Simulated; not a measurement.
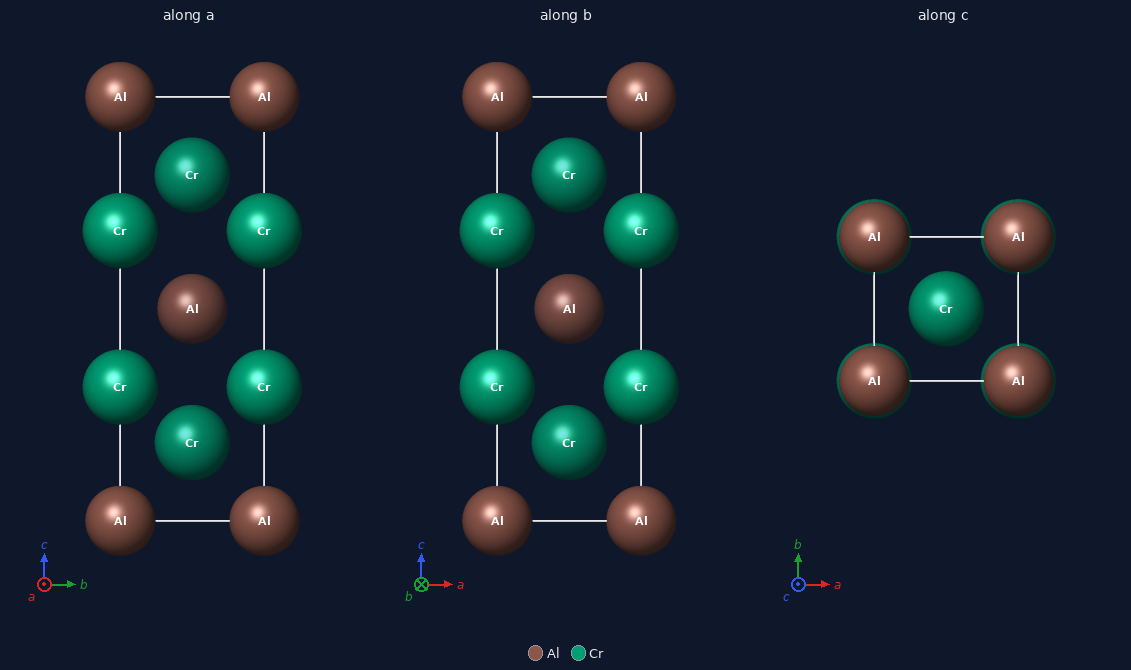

View along the a axis, along the b axis and along the c axis, drawn as a spheres-only model. One conventional unit cell is framed, with atoms on its boundary repeated.

Edges and angles: a = 2.93 Å, b = 2.93 Å, c = 8.63 Å, α = 90.00°, β = 90.00°, γ = 90.00°.

The composition is AlCr₂.

> State the lattice type.

Body-centred tetragonal.

> What space-group symmetry does the structure have?

I4/mmm (No. 139), with Al on 2a and Cr on 4e.

It goes back to a structure listed in the Materials Project. Earlier steps of the study may have refined or changed the cell and positions. A calculation with the program used it as input.

The run behind this (3 atoms in its input) needed 24 s of wall time on 2 threads of AMD EPYC 9R45 (Zen 5), with a peak memory of 0.68 GiB. The host was shared, and the program was a development build.
